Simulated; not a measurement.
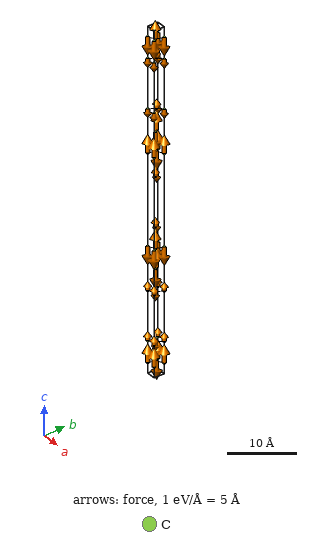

Starting geometry of crystalline C (set up in R-3m) with the computed forces as orange arrows. Style: ball-and-stick. Shown: the conventional cell (3 times the calculation's cell), slightly off an axis. Lengths and directions refer to the drawn axes.

Method: DFT PBE+D3(BJ), scalar-relativistic, plane waves, PAW.

The input:
```yaml
crystal:
  lattice:
    - [1.2299994602, 0.7101405194, 17.83333]
    - [-1.2299994602, 0.7101405194, 17.83333]
    - [0.0, -1.4202810389, 17.83333]
  atoms:
    - { symbol: C, position: [0.239, 0.239, 0.239] }
    - { symbol: C, position: [0.761, 0.761, 0.761] }
    - { symbol: C, position: [0.094, 0.094, 0.094] }
    - { symbol: C, position: [0.906, 0.906, 0.906] }
    - { symbol: C, position: [0.031, 0.031, 0.031] }
    - { symbol: C, position: [0.969, 0.969, 0.969] }
    - { symbol: C, position: [0.365, 0.365, 0.365] }
    - { symbol: C, position: [0.635, 0.635, 0.635] }
basis:
  ecutwfc: 420
kpoints:
  mp_grid: { grid: [18, 18, 18] }
hamiltonian:
  xc: pbe
  dispersion: d3bj
scf:
  occupations: { method: gaussian, width: 0.1 }
output:
  forces: true
  stress: true
  eigenvalues: true
relax:
  adjacent_minimum: "off"
  f_tol: 0.005
  max_steps: 80
  cell: { stress_tol: 0.05 }
```

Run as
```bash
dft run input.yaml --threads 4 --pin off --max-ram 9216MiB --backend cpu --events-out ev --progress --plain --runs-dir out
```

### What follows when this structure is relaxed?

It isn't relaxed: the largest force vector, on C atoms, is 0.60 eV/Å. The final displacements have little in common with the starting forces (cosine between the two patterns 0.02). The energy falls by 0.125 eV per cell of the calculation in 20 accepted moves (24 points after the start). The largest force component goes from 0.6 to 0.00081 eV/Å. The pressure goes from 1.36 to 0.00 GPa. The line search rejected the trial step at point 2 of the run, counted from 0. At 3 points the geometry stayed and the basis and grid were re-selected for the new cell (energy shift of 14.9 meV per cell of the calculation at most each time). The largest moves relative to the cell, 1.20 Å, are those of C3 and C4. C3 goes along +c. The drawn cell changes as follows: a = b 2.460 → 2.465 Å (+0.2 %), c 53.500 → 41.019 Å (−23.3 %); the volume changes by −23.0 %. The space group stays R-3m (No. 166). Cost: 9.5 min on 4 threads of Intel(R) Xeon(R) Processor @ 2.70GHz, on a shared host, peak memory 1.3 GiB.
